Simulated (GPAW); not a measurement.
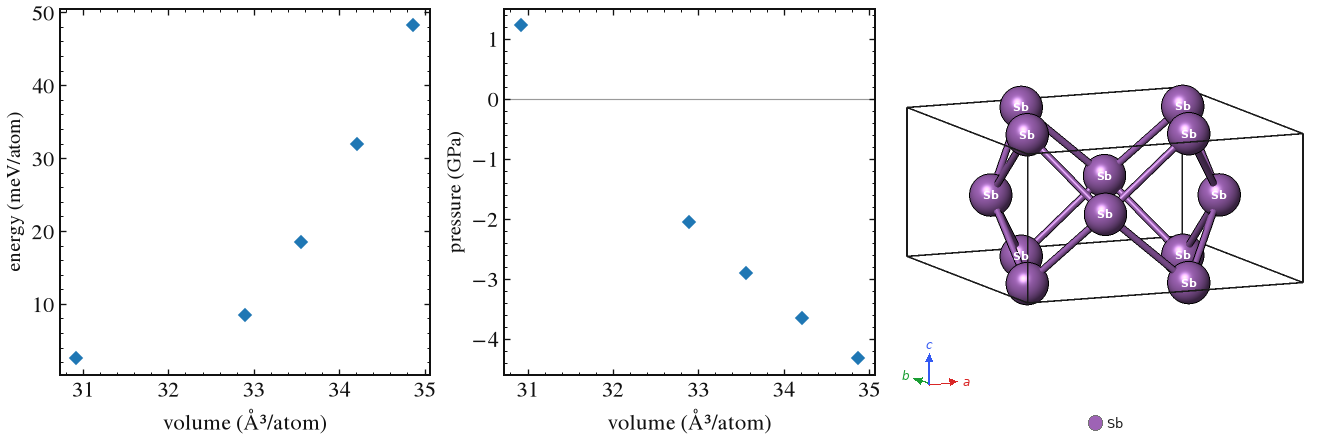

The figure shows the energy and pressure against volume for Sb, space group I4/mcm (No. 140). The conventional cell is drawn beside the plot.

Cell as given: a = 6.049 Å, b = 6.049 Å, c = 6.049 Å, α = 96.44°, β = 96.44°, γ = 140.87°; 4 atoms.

Calculation (GPAW 26.7.0): PAW DFT in plane waves, on a grid or in atomic orbitals, no spin polarisation; energies at scaled volumes of the given cell, shape and fractions fixed, counted from the fit's minimum, third-order Birch-Murnaghan fit. Level: LDA.

```tsv
setting	value
k mesh	5×5×5
occupations	Fermi–Dirac
smearing width	0.05 eV
potentials	GPAW PAW data sets (gpaw data 1.2.1)
wave cutoff	600 eV
program settings	basis pw
```

The points at volume 31.58 Å³/atom and 32.24 Å³/atom are left out of the plot. What values does the calculation give there?

```csv
volume (Å³/atom),energy (meV/atom),pressure (GPa)
31.58,0.01,0.00
32.24,2.15,-1.08
```

Keep in mind: the atomic fractions, and in a volume scan the shape, are frozen while scaling, which makes layered, chain and framework solids too stiff.

Timing: the LDA equation of state behind this (4 atoms in its input) took 14 min of wall time on one thread of AMD EPYC 7R43 (Zen 3). The host was shared, so the time is rough.
